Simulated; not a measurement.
Here is a crystal structure:

```xyz
2
Lattice="3.3851 0.0000 0.0000 0.0000 3.3851 0.0000 0.0000 0.0000 3.4677" Properties=species:S:1:pos:R:3 pbc="T T T"
Ta    0.0000    0.0000    0.0000
Ta    1.6926    1.6926    1.7338
```

Work out the structure from the coordinates.

Answer. The element is tantalum. It belongs to space group I4/mmm (No. 139) and has a body-centred tetragonal lattice. The cell holds two atoms. Ta is coordinated by eight Ta in a cubic arrangement at 2.96 Å. Some metal-metal contacts may not be counted. The bonds build a three-dimensional framework.

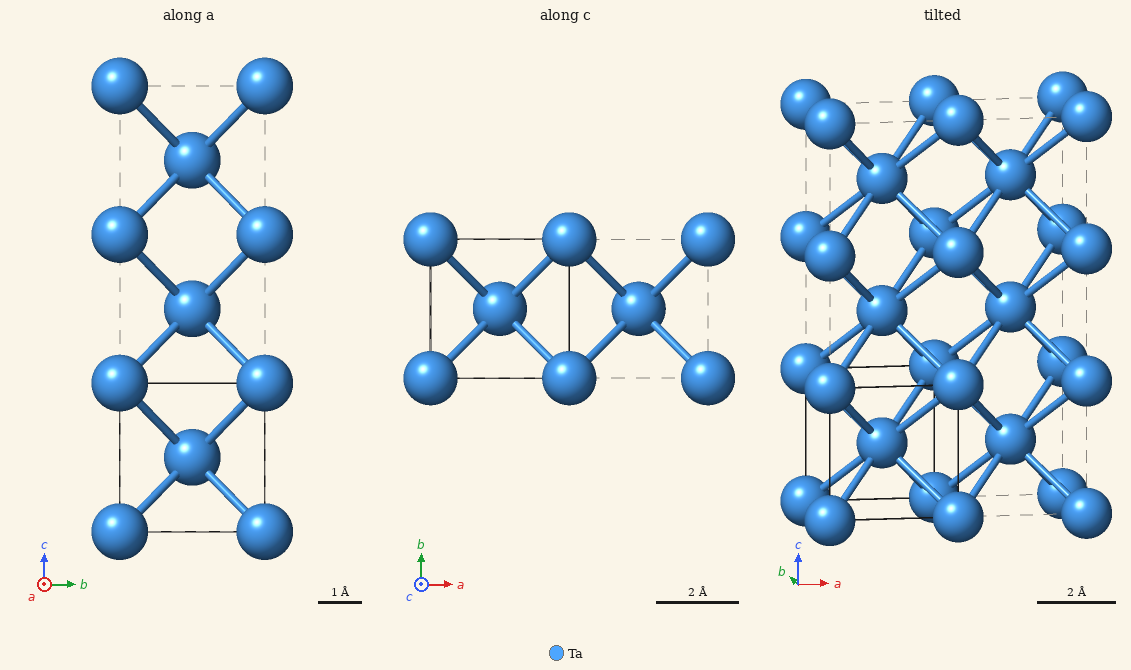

The crystal in a ball-and-stick representation, seen along the a axis, along the c axis and slightly off an axis. A 2×1×3 array of cells is drawn; the conventional unit cell has the solid edges.

The structure was taken from a structure as deposited in the Crystallography Open Database. The cell was then strained or its atoms displaced on purpose. It was the input of a calculation with the program.

At this level of theory the cell isn't at rest (stretched, at -14 GPa), so its distances can differ from those at equilibrium, the more so the softer the solid.

Cost: the PBE single point behind this took 4 s (wall time) on one thread (processor not recorded). The program was a development build.
